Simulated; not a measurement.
**Band-structure calculation, with input and output: ZrO2 (part 2 of 2)**

Continued. System: ZrO2 (12 atoms in the cell). Method: DFT, PBE0, plane waves, PAW, no spin polarisation; cutoff 420 eV, 4×4×4 k-mesh, fixed occupations. The structure derives from a Materials Project entry. The geometry comes from this level: r2SCAN.

Geometry of the input (Å; fractional positions):
```
5.8217  0.0000  0.0000
0.0000  5.3832  0.0000
0.0000  0.0000  4.9830
Zr 0.8561  0.2500  0.4176
Zr 0.6439  0.7500  0.9176
Zr 0.3561  0.2500  0.0824
Zr 0.1439  0.7500  0.5824
O  0.6167  0.0133  0.2233
O  0.8833  0.9867  0.7233
O  0.6167  0.4867  0.2233
O  0.8833  0.5133  0.7233
O  0.1167  0.0133  0.2767
O  0.3833  0.9867  0.7767
O  0.1167  0.4867  0.2767
O  0.3833  0.5133  0.7767
```

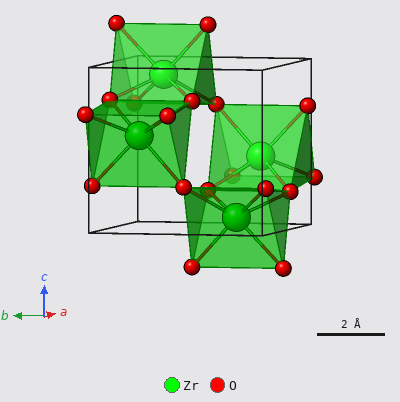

**Figure 1.** The structure as given in the input (polyhedral view of the cell of the calculation, seen at an oblique angle; polyhedra are completed across the faces of the cell). An atom can appear more than once, as a periodic image.

The program's output, continued:
```
SCF iter   1: F=—  HF=-21303.201759 eV  |F-HF|=—  |Δ(HF+E_count)|=         —  Δρ=1.30e-2  dr2=4.24e-1  ethr=1.17e-5  ⟨swp⟩=6.6  Hψ=7153  notcnv=0
preconditioner: auto → none  [insulator: Δε(μ)=6.311 eV  Ē_g=19.416 eV  n_scr=38 (ndim 8)  ℏωp=27.9 eV  f_vac=0.054]
SCF iter   2: F=—  HF=-21303.079895 eV  |F-HF|=—  |Δ(HF+E_count)|=   1.22e-1  Δρ=9.65e-3  dr2=7.76e-2  ethr=1.17e-5  ⟨swp⟩=5.0  Hψ=6416  notcnv=0
SCF iter   3: F=—  HF=-21303.134446 eV  |F-HF|=—  |Δ(HF+E_count)|=   5.46e-2  Δρ=3.69e-3  dr2=1.77e-2  ethr=1.17e-5  ⟨swp⟩=4.0  Hψ=4769  notcnv=0
SCF iter   4: F=—  HF=-21303.128016 eV  |F-HF|=—  |Δ(HF+E_count)|=   6.43e-3  Δρ=1.51e-3  dr2=2.93e-3  ethr=1.17e-5  ⟨swp⟩=3.4  Hψ=3665  notcnv=0
SCF iter   5: F=—  HF=-21303.137378 eV  |F-HF|=—  |Δ(HF+E_count)|=   9.36e-3  Δρ=1.65e-3  dr2=4.33e-3  ethr=1.88e-6  ⟨swp⟩=4.0  Hψ=4930  notcnv=0
iter 6 solved again at ethr=1.95e-8 eV; its pass at ethr=1.88e-6 eV (dr2=1.88e-5 eV) is discarded
SCF iter   6: F=-21303.136042 eV  HF=-21303.136051 eV  |F-HF|=8.69e-6  |Δ(HF+E_count)|=   1.33e-3  Δρ=1.76e-4  dr2=3.55e-5  ethr=1.95e-8  ⟨swp⟩=3.0  Hψ=8417  notcnv=0
SCF 2 stopped early in 6 iterations: F = -21303.136042 eV  dr2 = 3.55e-5
  Residual-converged pass: ⟨swp⟩=4.0  Hψ=4682  notcnv=0  max |occ|·‖R‖ = 6.6e-6 eV (tolerance 6.7e-6 eV)  dr2=3.65e-5  dr2_onsite=2.26e-6  max |Δocc| = 0.0e0
  greatest PAW one-centre occupation: 0.993 electrons in one spin orbital (limit 2), on the Zr atom at site 1 (counted from 0), in its partial waves of l = 0
hybrid outer 1: dexx = +9.667e-2 eV, tail = 1.59e-4 eV
Exchange kernel: α = 0.2500, full range, Wigner–Seitz truncation, v(0) = 15870.6947 eV·Å³, q-mesh 4×4×4, nearest image of the exchange supercell L = 19.93 Å, pair-density grid 36×32×30, without the augmentation charges, whose exchange is taken in its separable form by FFT convolution over the k-point mesh (sized by the pseudopotential files, 40×36×36 at the most), smooth part of the exact exchange by density-matrix convolution in up to 6.07 GiB of GPU memory as planned if the GPU has room (build and FFT work areas not counted)
Frozen-core exchange: fock
SCF iter   1: F=—  HF=-21303.136116 eV  |F-HF|=—  |Δ(HF+E_count)|=         —  Δρ=1.68e-4  dr2=4.37e-5  ethr=8.26e-7  ⟨swp⟩=4.0  Hψ=3693  notcnv=0
preconditioner: auto → none  [insulator: Δε(μ)=5.979 eV  Ē_g=19.277 eV  n_scr=38 (ndim 8)  ℏωp=27.9 eV  f_vac=0.060]
SCF iter   2: F=—  HF=-21303.136102 eV  |F-HF|=—  |Δ(HF+E_count)|=   1.33e-5  Δρ=2.31e-5  dr2=1.20e-6  ethr=4.46e-8  ⟨swp⟩=3.7  Hψ=4159  notcnv=0
SCF iter   3: F=—  HF=-21303.136113 eV  |F-HF|=—  |Δ(HF+E_count)|=   1.02e-5  Δρ=3.57e-5  dr2=2.09e-6  ethr=3.37e-10  ⟨swp⟩=6.3  Hψ=5638  notcnv=0  defer=14
SCF iter   4: F=—  HF=-21303.136112 eV  |F-HF|=—  |Δ(HF+E_count)|=   6.53e-7  Δρ=3.41e-6  dr2=5.47e-8  ethr=3.37e-10  ⟨swp⟩=4.0  Hψ=5132  notcnv=0
SCF iter   5: F=—  HF=-21303.136112 eV  |F-HF|=—  |Δ(HF+E_count)|=   3.67e-7  Δρ=4.51e-6  dr2=3.45e-8  ethr=1.20e-11  ⟨swp⟩=6.8  Hψ=5685  notcnv=0  defer=61
SCF iter   6: F=—  HF=-21303.136112 eV  |F-HF|=—  |Δ(HF+E_count)|=   1.12e-8  Δρ=4.94e-7  dr2=5.23e-9  ethr=1.20e-11  ⟨swp⟩=4.0  Hψ=4479  notcnv=0
SCF iter   7: F=-21303.136112 eV  HF=-21303.136112 eV  |F-HF|=4.07e-9  |Δ(HF+E_count)|=   2.65e-8  Δρ=1.69e-6  dr2=5.04e-9  ethr=2.06e-12 (applied; sched 1.00e-12)  ⟨swp⟩=7.5  Hψ=5547  notcnv=0
SCF 3 converged in 7 iterations: F = -21303.136112 eV  dr2 = 5.04e-9
  Residual-converged pass: ⟨swp⟩=2.0  Hψ=2996  notcnv=0  max |occ|·‖R‖ = 9.1e-7 eV (tolerance 1.1e-6 eV)  dr2=5.03e-9  dr2_onsite=1.95e-10  max |Δocc| = 0.0e0
hybrid outer 2: dexx = +1.317e-5 eV, tail = 4.69e-8 eV, Δε = 2.36e-3 eV (about 4.20e-5 eV left of the loop's levels), ΔF = 5.45e-3 eV/Å (tail 4.53e-4)
the search or the solves at the SCF's close seem to have found levels that the self-consistency loop had missed (the run counts 2). By its estimate they hold under 1e-12 electrons; where the run keeps them, the occupations were computed again with them
NSCF: frozen V_eff on 11 k-points
hybrid SCF converged: 2 outer / 13 inner (+3 warm-up), last move |dexx| = 1.32e-5 eV, tail = 4.69e-8 eV
Stability not checked: this state was not tested for a lower state beside it, because the functional holds exact exchange (a hybrid, or Hartree-Fock), whose exchange loop this test does not read (fock_operator; see scf.lower_state_search)
Free energy (F): -21303.136113 eV
Frozen-core exchange: fock
Harris-Foulkes:  -21303.136113 eV  (|F-HF|=4.07e-9)
Internal energy: -21303.136113 eV  (E = F + TS)
E sigma→0 (E₀):  -21303.136113 eV
Fermi energy:    7.468010 eV
--- Per-component energies (eV) ---
  E_band       = -741.481937
  E_kinetic    = 2752.565152
  E_local      = -5777.282067  (includes V_loc(G=0)·N_el)
  E_nonlocal   = 672.449932
  E_hartree    = 1982.151972
  E_xc         = -961.957930
  E_vxc        = -1179.574322  (∫ρ·V_xc dr)
  E_exx        = -322.904548  (= α·E_x^exact, valence–valence)
  E_paw        = -13043.785848  (= ΣΔE_a)
  E_vpaw       = -528.153520  (= ΣTr[D̂ρ^β])
  E_aug_tail   = 0.019819  (compensation charges beyond the density's cutoff)
  E_ewald      = -6602.662222
  E_core_change = -1.730373  (= ΣΔE_core)
  E_smearing   = -0.000000  (= −TS)
  E_closure    = 0.000000  (closes the sum)
  Σ components = -21303.136113   (vs F -21303.136113, Δ=-3.64e-12)
--- Forces (eV/Å), atoms counted from 1 ---
  atom   1  Zr     0.06105468     0.00000000    -0.02152203
  atom   2  Zr    -0.06105468    -0.00000000    -0.02152203
  atom   3  Zr     0.06105468    -0.00000000     0.02152203
  atom   4  Zr    -0.06105468     0.00000000     0.02152203
  atom   5  O     -0.00420460     0.09762873    -0.12253963
  atom   6  O      0.00420460    -0.09762873    -0.12253963
  atom   7  O     -0.00420460    -0.09762873    -0.12253963
  atom   8  O      0.00420460     0.09762873    -0.12253963
  atom   9  O     -0.00420460     0.09762873     0.12253963
  atom  10  O      0.00420460    -0.09762873     0.12253963
  atom  11  O     -0.00420460    -0.09762873     0.12253963
  atom  12  O      0.00420460     0.09762873     0.12253963
  max |Σ_I F_I| component: 8.67e-19 eV/Å
--- Stress (GPa, compression-positive) ---
       -1.760236       0.000000       0.000000
        0.000000      -2.744712       0.000000
        0.000000       0.000000      -1.475953
  P = ⅓ Tr σ = -1.9936 GPa (-19.936 kbar)
--- Band table (eV; the first three rows and the last of 27) ---
  k-point 0: bands = ["-42.8954", "-42.8363", "-42.8250", "-42.7984", "-20.3261", "-20.2384", "-20.0522", "-20.0205", "-19.8012", "-19.6048", "-19.5744", "-19.5066", "-19.4878", "-19.4595", "-19.3770", "-19.3469", "-11.4354", "-10.4215", "-10.3843", "-10.1838", "-9.9597", "-9.7729", "-9.7105", "-9.2048", "2.3889", "2.4795", "2.6894", "3.1459", "3.1787", "3.2164", "3.7396", "4.0745", "4.6723", "4.8857", "5.0740", "5.1108", "5.2107", "5.2366", "5.2421", "5.7664", "5.9903", "5.9991", "6.1756", "6.6114", "6.7959", "7.0286", "7.3761", "7.4076", "13.5503", "14.3590", "14.4818", "14.6071", "14.6266", "15.1891", "15.4709"]
  k-point 1: bands = ["-42.8892", "-42.8519", "-42.8140", "-42.7997", "-20.2603", "-20.2321", "-20.0992", "-19.9449", "-19.8958", "-19.6073", "-19.5707", "-19.5691", "-19.4646", "-19.4378", "-19.3727", "-19.3685", "-11.2137", "-10.5576", "-10.2883", "-10.0993", "-10.0538", "-9.8926", "-9.6575", "-9.3225", "2.6578", "2.7261", "2.9742", "3.0748", "3.3644", "3.4062", "3.6187", "4.1614", "4.2183", "4.2497", "4.5646", "4.9109", "5.3203", "5.5463", "5.7051", "5.8047", "6.0754", "6.0832", "6.2010", "6.5468", "6.5835", "7.0996", "7.1034", "7.4680", "13.4433", "14.2365", "14.6810", "14.7180", "14.8177", "14.9883", "15.5807"]
  k-point 2: bands = ["-42.8728", "-42.8728", "-42.8045", "-42.8045", "-20.1831", "-20.1831", "-20.0903", "-20.0903", "-19.7763", "-19.7763", "-19.5596", "-19.5596", "-19.4215", "-19.4215", "-19.3943", "-19.3943", "-10.6735", "-10.6735", "-10.4825", "-10.4825", "-9.7505", "-9.7505", "-9.6424", "-9.6424", "2.9840", "2.9840", "3.2576", "3.2576", "3.5932", "3.5932", "3.8263", "3.8263", "4.0821", "4.0821", "4.1624", "4.1624", "5.2415", "5.2415", "5.8278", "5.8278", "6.3021", "6.3021", "6.4655", "6.4655", "6.6735", "6.6735", "7.3222", "7.3222", "13.5609", "13.5609", "14.9501", "14.9501", "15.3155", "15.3155", "15.4377"]
  k-point 26: bands = ["-42.8388", "-42.8388", "-42.8388", "-42.8388", "-20.1433", "-20.1433", "-20.1433", "-20.1433", "-19.6354", "-19.6354", "-19.6354", "-19.6354", "-19.4381", "-19.4381", "-19.4381", "-19.4381", "-10.5468", "-10.5468", "-10.5468", "-10.5468", "-9.7250", "-9.7250", "-9.7250", "-9.7250", "3.0970", "3.0970", "3.0970", "3.0970", "3.8305", "3.8305", "3.8305", "3.8305", "4.6577", "4.6577", "4.6577", "4.6577", "5.4791", "5.4791", "5.4791", "5.4791", "5.9578", "5.9578", "5.9578", "5.9578", "6.5264", "6.5264", "6.5264", "6.5264", "14.5050", "14.5050", "14.5050", "14.5050", "15.0349", "15.0349", "15.0349"]
```

File rho_z.tsv:
```
# z_ang	rho[e/angstrom^3]
# format = dft-planar-average/11
# lattice	5.821674974	0.000000000	0.000000000
# lattice	0.000000000	5.383236400	0.000000000
# lattice	0.000000000	0.000000000	4.983035151
# sites	12
# site	40	4.983895211	1.345809100	2.080830462
# site	40	3.748617250	4.037427300	4.572348037
# site	40	2.073057724	1.345809100	0.410687114
# site	40	0.837779763	4.037427300	2.902204690
# site	8	3.590390542	0.071485165	1.112496590
# site	8	5.142121919	5.311751235	3.604014166
# site	8	3.590390542	2.620133035	1.112496590
# site	8	5.142121919	2.763103365	3.604014166
# site	8	0.679553055	0.071485165	1.379020985
# site	8	2.231284432	5.311751235	3.870538561
# site	8	0.679553055	2.620133035	1.379020985
# site	8	2.231284432	2.763103365	3.870538561
0.000000	4.316448e-1
0.138418	4.271409e-1
0.276835	4.238079e-1
0.415253	4.418817e-1
0.553671	4.973884e-1
0.692088	5.919168e-1
0.830506	7.100692e-1
0.968924	8.285490e-1
1.107341	9.192065e-1
1.245759	9.536119e-1
1.384176	9.192065e-1
1.522594	8.285490e-1
1.661012	7.100692e-1
1.799429	5.919168e-1
1.937847	4.973884e-1
2.076265	4.418817e-1
2.214682	4.238079e-1
2.353100	4.271409e-1
2.491518	4.316448e-1
2.629935	4.271409e-1
2.768353	4.238079e-1
2.906771	4.418817e-1
3.045188	4.973884e-1
3.183606	5.919168e-1
3.322023	7.100692e-1
3.460441	8.285490e-1
3.598859	9.192065e-1
3.737276	9.536119e-1
3.875694	9.192065e-1
4.014112	8.285490e-1
4.152529	7.100692e-1
4.290947	5.919168e-1
4.429365	4.973884e-1
4.567782	4.418817e-1
4.706200	4.238079e-1
4.844618	4.271409e-1
```

File v_z.tsv:
```
# z_ang	v_es[eV]	v_tot[eV]
# format = dft-planar-average/11
# xc	pbe0
# density_cutoff_ev	1680
# datasets	Zr=:simpson_from_first_knot:soft:fock:shift=0	O=:simpson_from_first_knot:soft:fock:shift=0
# lattice	5.821674974	0.000000000	0.000000000
# lattice	0.000000000	5.383236400	0.000000000
# lattice	0.000000000	0.000000000	4.983035151
# sites	12
# site	40	4.983895211	1.345809100	2.080830462
# site	40	3.748617250	4.037427300	4.572348037
# site	40	2.073057724	1.345809100	0.410687114
# site	40	0.837779763	4.037427300	2.902204690
# site	8	3.590390542	0.071485165	1.112496590
# site	8	5.142121919	5.311751235	3.604014166
# site	8	3.590390542	2.620133035	1.112496590
# site	8	5.142121919	2.763103365	3.604014166
# site	8	0.679553055	0.071485165	1.379020985
# site	8	2.231284432	5.311751235	3.870538561
# site	8	0.679553055	2.620133035	1.379020985
# site	8	2.231284432	2.763103365	3.870538561
0.000000	4.464134e0	-2.617033e0
0.138418	4.606854e0	-2.543919e0
0.276835	5.015166e0	-2.299274e0
0.415253	5.412877e0	-2.181257e0
0.553671	5.364243e0	-2.646580e0
0.692088	4.994141e0	-3.502687e0
0.830506	4.254729e0	-4.720586e0
0.968924	3.503743e0	-5.843471e0
1.107341	3.063619e0	-6.506217e0
1.245759	2.911144e0	-6.732952e0
1.384176	3.063619e0	-6.506217e0
1.522594	3.503743e0	-5.843471e0
1.661012	4.254729e0	-4.720586e0
1.799429	4.994141e0	-3.502687e0
1.937847	5.364243e0	-2.646580e0
2.076265	5.412877e0	-2.181257e0
2.214682	5.015166e0	-2.299274e0
2.353100	4.606854e0	-2.543919e0
2.491518	4.464134e0	-2.617033e0
2.629935	4.606854e0	-2.543919e0
2.768353	5.015166e0	-2.299274e0
2.906771	5.412877e0	-2.181257e0
3.045188	5.364243e0	-2.646580e0
3.183606	4.994141e0	-3.502687e0
3.322023	4.254729e0	-4.720586e0
3.460441	3.503743e0	-5.843471e0
3.598859	3.063619e0	-6.506217e0
3.737276	2.911144e0	-6.732952e0
3.875694	3.063619e0	-6.506217e0
4.014112	3.503743e0	-5.843471e0
4.152529	4.254729e0	-4.720586e0
4.290947	4.994141e0	-3.502687e0
4.429365	5.364243e0	-2.646580e0
4.567782	5.412877e0	-2.181257e0
4.706200	5.015166e0	-2.299274e0
4.844618	4.606854e0	-2.543919e0
```

Summary:

- outcome: converged
- space group (tolerance 0.01 Å): Pnma (62)
- electrons treated: 96
- free energy: −21303.1361 eV
- Fermi energy: 7.468 eV
- gap on the k-point mesh: 5.98 eV
- pressure: −1.99 GPa
- largest force (length of the vector): 0.157 eV/Å
- hardware: 1 × NVIDIA H100 80GB HBM3, 2 threads of AMD EPYC (Zen 3), 1656 GiB of memory available, shared host
- wall time: 98 s (CPU time 2.8 min)
- peak memory: 3.6 GiB

Warnings of the run: the exchange loop's threshold is looser than advised for the stress; the SCF threshold is looser than advised for the printed stress.
